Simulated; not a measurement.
Geometry relaxation of BN (part 1 of 2)

BN (4 atoms in the cell), computed with DFT PBE+D3(BJ), scalar-relativistic, plane waves, PAW, no spin polarisation.

The structure derives from an entry of the Crystallography Open Database.

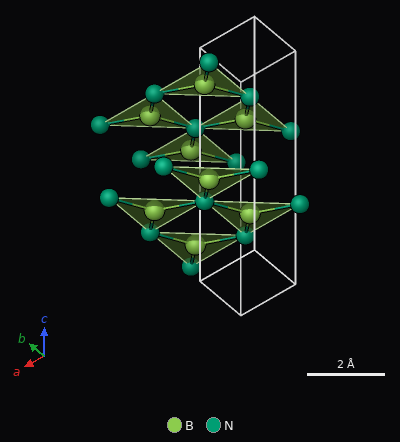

The starting structure (polyhedral view of the cell of the calculation, repeated 2 × 2 × 1, seen at an oblique angle; polyhedra are completed across the faces of the cell). An atom can appear more than once, as a periodic image.

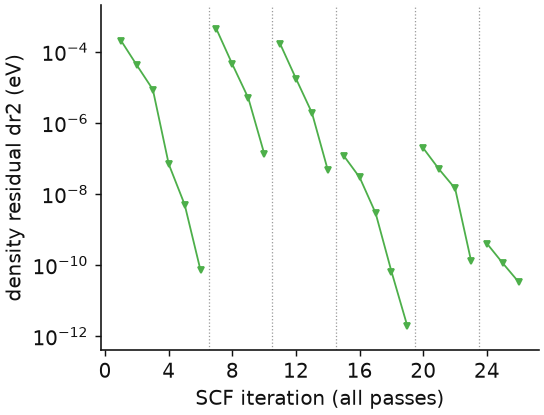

Convergence of the self-consistent field: density residual dr2 against the SCF iteration. The dotted lines part the SCF passes of the relaxation: geometry steps, rejected trials and re-solves on a re-selected basis. The 6 passes take 3 to 6 iterations each, 26 in all.

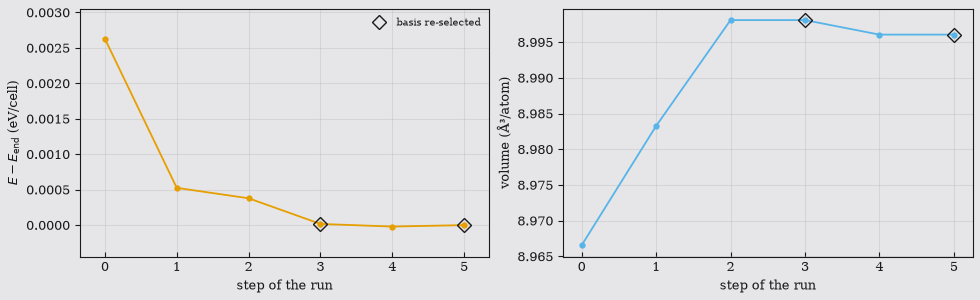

Progress of the relaxation, step by step (the first geometry is step 0 here and step 1 in the log). The energy falls by 2.6 meV per cell of the calculation in 3 geometry steps. All forces vanish by symmetry, so only the cell relaxes. The pressure goes from 2.35 to 0.00 GPa. 1 further SCF at an unchanged geometry re-selected the plane-wave basis for the new cell. No atom moves by more than 0.005 Å relative to the cell. Cell: a = b 2.498 → 2.506 Å (+0.3 %), c 6.636 → 6.614 Å (−0.3 %). Volume +0.3 %. Distances before and after: B1–N4 1.442 → 1.447 Å. The space group stays P6_3/mmc (No. 194). The energy change given includes the shifts at the re-selections in mid-walk, which come without any move. A last SCF at the same geometry on a re-selected plane-wave basis shifts the energy by +0.0 meV per cell of the calculation. (Atoms are counted from 1 in the order of the input.)

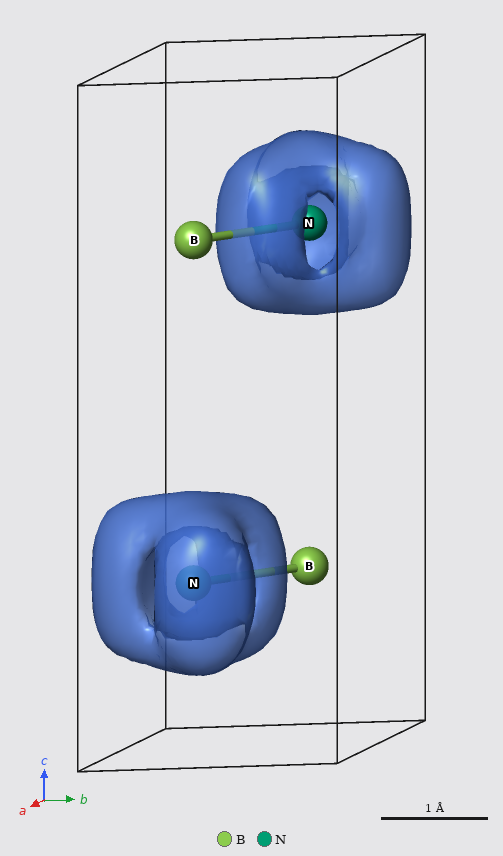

Isosurface of the ELF at 0.75 (blue), seen slightly off an axis. Core shells and regions of very low density are left out. Sticks mark near contacts. The outline is the cell set on symmetry axes. The plotted fields are those of the smooth pseudo-waves, so they aren't physical inside the PAW spheres.

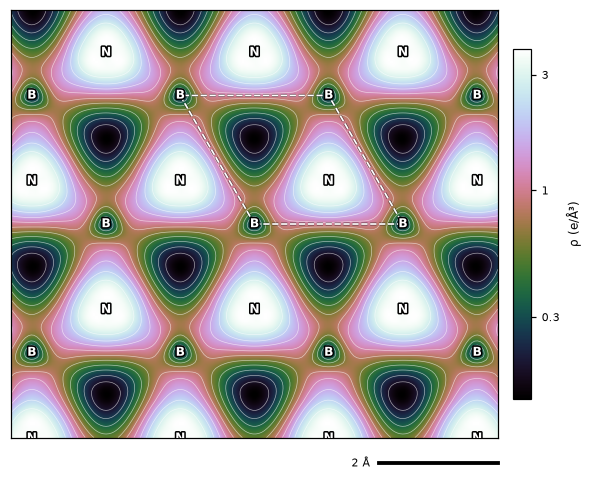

Valence electron density on the (001) plane of the conventional cell. Atoms in the plane: B and N. B–N (1.45 Å): ρ at the midpoint is about 1.8 e/Å³. Away from the nuclei the density in this plane falls to 0.14 e/Å³ at its lowest.

The input and output of the run follow.

## The input
```yaml
crystal:
  lattice:
    - [2.49824, 0.0, 0.0]
    - [-1.24912, 2.1635393048, 0.0]
    - [0.0, 0.0, 6.6357]
  atoms:
    - { symbol: B, position: [0.3333333333, 0.6666666667, 0.25] }
    - { symbol: B, position: [0.6666666667, 0.3333333333, 0.75] }
    - { symbol: "N", position: [0.3333333333, 0.6666666667, 0.75] }
    - { symbol: "N", position: [0.6666666667, 0.3333333333, 0.25] }
basis:
  ecutwfc: 420
kpoints:
  mp_grid: { grid: [12, 12, 4] }
hamiltonian:
  xc: pbe
  dispersion: d3bj
scf:
  occupations: { method: gaussian, width: 0.02 }
output:
  forces: true
  stress: true
  eigenvalues: true
  write_density: true
  write_potential: true
  elf: true
  volumetric_format: npy
relax:
  adjacent_minimum: "off"
  f_tol: 0.005
  max_steps: 80
  cell: { stress_tol: 0.05 }
```

Launched with:
```bash
dft run input.yaml --threads 4 --pin off --max-ram 10240MiB --backend cpu --events-out ev --progress --plain --runs-dir out
```

## Log
```
Engine: dft, x86_64-unknown-linux-gnu
Pseudopotentials: kind: paw
Pseudopotential: B, paw, valence charge 3, recommended cutoff 420 eV (normal), B.paw
Pseudopotential: N, paw, valence charge 5, recommended cutoff 420 eV (normal), N.paw
Functional definition: PBE
  parameter kappa = 0.804
  parameter beta = 0.06672455060314922
  exchange = pbe_x(kappa = kappa, mu = beta*pi^2/3)
  correlation = pbe_c(beta = beta)
Crystal: 4 atoms, lattice volume = 35.866 Å³
Basis set: ecut = 420 eV, 689 PW (Γ), exchange–correlation on 36×36×90 points (8 copies of the dense FFT grid, shifted against one another)
Bands: 12, of which v1, the nominal top of the filled ones, is band 8 counted from 1 (7 counted from 0)
Symmetry: 24 space group operations
Space group: P63/mmc (ITA 194), of the structure as read, at distance tolerance 3.3e-5 Å
k-points: 57 of 576
Non-local potential: B, projectors of the file, l = 0: 2, l = 1: 2, l = 2: 1
Non-local potential: N, projectors of the file, l = 0: 2, l = 1: 2, l = 2: 1
PAW form: soft (Blöchl's): semilocal exchange-correlation on the pseudo side does not see the compensation charge
PAW one-centre angular grid: B, 110 points (default); XC on 64 Gauss nodes
PAW one-centre angular grid: N, 110 points (default); XC on 64 Gauss nodes
Initial density: superposition of atomic densities (neutral atoms: chi_scale 0, normalization atom), corrected by the library's trained network
Initial wavefunctions: pseudopotential atomic-orbital guess
Functional: x = pbe(κ = 0.804, μ = 0.2195149727645171), c = pbe(β = 0.06672455060314922)
SCF iter   1: F=—  HF=-1085.368210 eV  |F-HF|=—  |Δ(HF+E_count)|=         —  Δρ=1.47e-3  dr2=2.09e-4  ethr=1.77e-3  ⟨swp⟩=6.3  Hψ=4293  notcnv=0
preconditioner: auto → none  [insulator: Δε(μ)=4.289 eV  Ē_g=15.893 eV  σ=0.020 eV  W_gap=1.00  n_scr=4 (ndim 8)  ℏωp=24.8 eV  f_vac=0.022  D(μ)=0.00/eV (n_scr^D=0)  ε∞_Penn≈3.4]
SCF iter   2: F=—  HF=-1085.369252 eV  |F-HF|=—  |Δ(HF+E_count)|=   1.04e-3  Δρ=7.41e-4  dr2=4.20e-5  ethr=1.31e-6  ⟨swp⟩=2.2  Hψ=1757  notcnv=0
SCF iter   3: F=—  HF=-1085.369556 eV  |F-HF|=—  |Δ(HF+E_count)|=   3.04e-4  Δρ=3.30e-4  dr2=8.79e-6  ethr=2.62e-7  ⟨swp⟩=2.0  Hψ=1122  notcnv=0
iter 4 did not close the SCF: its close was put off for the readings that it lacked (scf_convergence_deferred on its scf_iter line)
SCF iter   4: F=-1085.369627 eV  HF=-1085.369627 eV  |F-HF|=3.41e-7  |Δ(HF+E_count)|=   7.07e-5  Δρ=2.37e-5  dr2=6.97e-8  ethr=5.49e-8  ⟨swp⟩=2.1  Hψ=1140  notcnv=0
iter 5 did not close the SCF: its close was put off for the readings that it lacked (scf_convergence_deferred on its scf_iter line)
SCF iter   5: F=-1085.369627 eV  HF=-1085.369627 eV  |F-HF|=5.63e-9  |Δ(HF+E_count)|=   3.73e-7  Δρ=4.65e-6  dr2=5.06e-9  ethr=4.36e-10  ⟨swp⟩=2.0  Hψ=1136  notcnv=0
SCF iter   6: F=-1085.369627 eV  HF=-1085.369627 eV  |F-HF|=2.26e-10  |Δ(HF+E_count)|=   8.03e-9  Δρ=6.03e-7  dr2=7.09e-11  ethr=3.16e-11  ⟨swp⟩=5.1  Hψ=3704  notcnv=0
SCF 1 converged in 6 iterations: F = -1085.369627 eV  dr2 = 7.09e-11
  greatest PAW one-centre occupation: 0.798 electrons in one spin orbital (limit 2), on the N atom at site 3 (counted from 0), in its partial waves of l = 0
relax step   1: F+E_penalty+E_count = -1085.36962716 eV  Δ(F+E_penalty+E_count) = +0.000e0 eV  max|allowed force component| = 1.037e-15 eV/Å  Δτ_max = 0.0000 Å  P = +2.349 GPa  Ω = 35.866 Å³  (6 SCF iters, dr2 threshold 1.00e-7 eV, accepted)
Crystal: 4 atoms, lattice volume = 35.933 Å³
Basis set: ecut = 420 eV, 713 PW (Γ), exchange–correlation on 36×36×90 points (8 copies of the dense FFT grid, shifted against one another)
Initial density: handed on by an earlier stage of this run
Initial wavefunctions: those handed on with the density
iter 1 solved again at ethr=2.24e-6 eV; its pass at ethr=3.10e-3 eV (dr2=3.58e-4 eV) is discarded
SCF iter   1: F=—  HF=-1085.371897 eV  |F-HF|=—  |Δ(HF+E_count)|=         —  Δρ=1.20e-3  dr2=4.39e-4  ethr=2.24e-6  ⟨swp⟩=2.0  Hψ=5239  notcnv=0
preconditioner: auto → none  [insulator: Δε(μ)=4.272 eV  Ē_g=15.841 eV  σ=0.020 eV  W_gap=1.00  n_scr=4 (ndim 8)  ℏωp=24.8 eV  f_vac=0.019  D(μ)=0.00/eV (n_scr^D=0)  ε∞_Penn≈3.4]
SCF iter   2: F=—  HF=-1085.371747 eV  |F-HF|=—  |Δ(HF+E_count)|=   1.49e-4  Δρ=4.64e-4  dr2=4.49e-5  ethr=2.24e-6  ⟨swp⟩=2.0  Hψ=1117  notcnv=0
SCF iter   3: F=—  HF=-1085.371729 eV  |F-HF|=—  |Δ(HF+E_count)|=   1.84e-5  Δρ=1.62e-4  dr2=5.06e-6  ethr=2.81e-7  ⟨swp⟩=2.1  Hψ=1107  notcnv=0
SCF iter   4: F=-1085.371729 eV  HF=-1085.371729 eV  |F-HF|=9.96e-8  |Δ(HF+E_count)|=   4.15e-7  Δρ=3.11e-5  dr2=1.38e-7  ethr=2.50e-9  ⟨swp⟩=7.5  Hψ=5175  notcnv=0
SCF 2 converged in 4 iterations: F = -1085.371729 eV  dr2 = 1.38e-7
  greatest PAW one-centre occupation: 0.797 electrons in one spin orbital (limit 2), on the N atom at site 3 (counted from 0), in its partial waves of l = 0
relax step   2: F+E_penalty+E_count = -1085.37172875 eV  Δ(F+E_penalty+E_count) = -2.102e-3 eV  max|allowed force component| = 3.331e-16 eV/Å  Δτ_max = 0.0000 Å  P = +0.848 GPa  Ω = 35.933 Å³  energy of the carried Pulay correction = -1.820e-4 eV  (4 SCF iters, dr2 threshold 4.00e-7 eV, accepted)
Crystal: 4 atoms, lattice volume = 35.992 Å³
iter 1 solved again at ethr=9.26e-7 eV; its pass at ethr=3.10e-3 eV (dr2=1.48e-4 eV) is discarded
SCF iter   1: F=—  HF=-1085.371945 eV  |F-HF|=—  |Δ(HF+E_count)|=         —  Δρ=7.18e-4  dr2=1.70e-4  ethr=9.26e-7  ⟨swp⟩=2.5  Hψ=5119  notcnv=0
preconditioner: auto → none  [insulator: Δε(μ)=4.269 eV  Ē_g=15.818 eV  σ=0.020 eV  W_gap=1.00  n_scr=4 (ndim 8)  ℏωp=24.8 eV  f_vac=0.019  D(μ)=0.00/eV (n_scr^D=0)  ε∞_Penn≈3.4]
SCF iter   2: F=—  HF=-1085.371881 eV  |F-HF|=—  |Δ(HF+E_count)|=   6.40e-5  Δρ=2.88e-4  dr2=1.77e-5  ethr=9.26e-7  ⟨swp⟩=2.0  Hψ=1077  notcnv=0
SCF iter   3: F=—  HF=-1085.371876 eV  |F-HF|=—  |Δ(HF+E_count)|=   4.86e-6  Δρ=9.52e-5  dr2=1.94e-6  ethr=1.11e-7  ⟨swp⟩=2.1  Hψ=1104  notcnv=0
SCF iter   4: F=-1085.371876 eV  HF=-1085.371876 eV  |F-HF|=3.12e-8  |Δ(HF+E_count)|=   2.37e-7  Δρ=1.87e-5  dr2=4.71e-8  ethr=2.50e-9  ⟨swp⟩=10.2  Hψ=5373  notcnv=0
SCF 3 converged in 4 iterations: F = -1085.371876 eV  dr2 = 4.71e-8
relax step   3: F+E_penalty+E_count = -1085.37187590 eV  Δ(F+E_penalty+E_count) = -1.471e-4 eV  max|allowed force component| = 2.984e-16 eV/Å  Δτ_max = 0.0000 Å  P = +0.014 GPa  Ω = 35.992 Å³  energy of the carried Pulay correction = -3.740e-4 eV  (4 SCF iters, dr2 threshold 4.00e-7 eV, accepted)
Initial wavefunctions: pseudopotential atomic-orbital guess (no wavefunctions were taken with the density)
iter 1 solved again at ethr=1.26e-7 eV; its pass at ethr=3.10e-3 eV (dr2=2.02e-5 eV) is discarded
```
